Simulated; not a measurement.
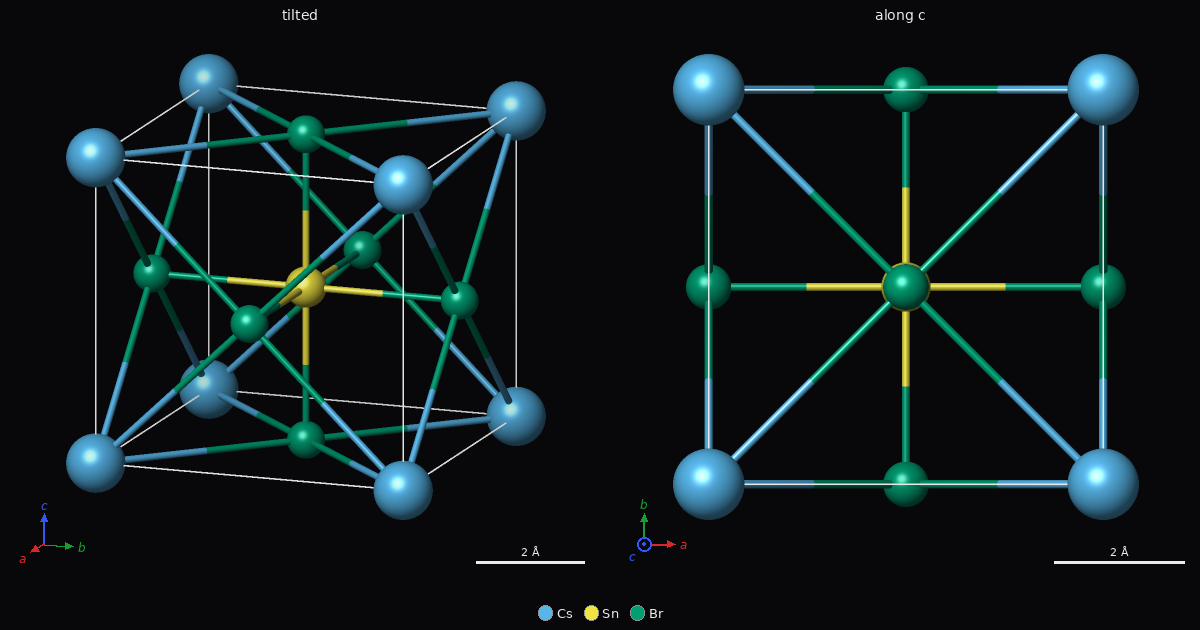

Shown here is a ball-and-stick view of the crystal, taken slightly off an axis and along the c axis. The edges of the conventional unit cell are marked.

CsSnBr3, space group P4/mmm (No. 123), a = 6.079 Å, b = 6.079 Å, c = 5.841 Å, α = 90.00°, β = 90.00°, γ = 90.00°. The structure comes from a structure listed in the Materials Project. The cell was then strained or its atoms displaced on purpose. The program was used for an electronic-structure calculation on it.

This one geometry was computed with an electronic-structure code (DFT, plane waves, PAW) at three levels of theory: HSE06, PBE and r2SCAN. It was relaxed with r2SCAN and then strained.

Q: How does the band gap change with the level of theory?

A: PBE: a gap of 0.79 eV, direct; r2SCAN: a gap of 0.99 eV, direct; HSE06: a gap of 1.28 eV, direct.

Q: Collect the results in a table.

A:
| level | cutoff (eV) | k-mesh of the run's cell | gap (eV) | pressure (GPa) |
| --- | --- | --- | --- | --- |
| HSE06 | 420 | 4×4×4 | 1.28 | -1.1 |
| PBE | 420 | 4×4×4 | 0.79 | -0.7 |
| r2SCAN | 500 | 4×4×4 | 0.99 | -1.4 |

Gaps are taken on the k-mesh or band path of each run.

Wall-clock times with 5 atoms in the input: PBE single point, 2.3 s; r2SCAN single point, 5.1 s; HSE06 single point, 91 s. They ran on 4 threads of Arm Neoverse V2. The times give a sense of scale, and aren't a controlled comparison. The hosts were shared, and the program was a development build.
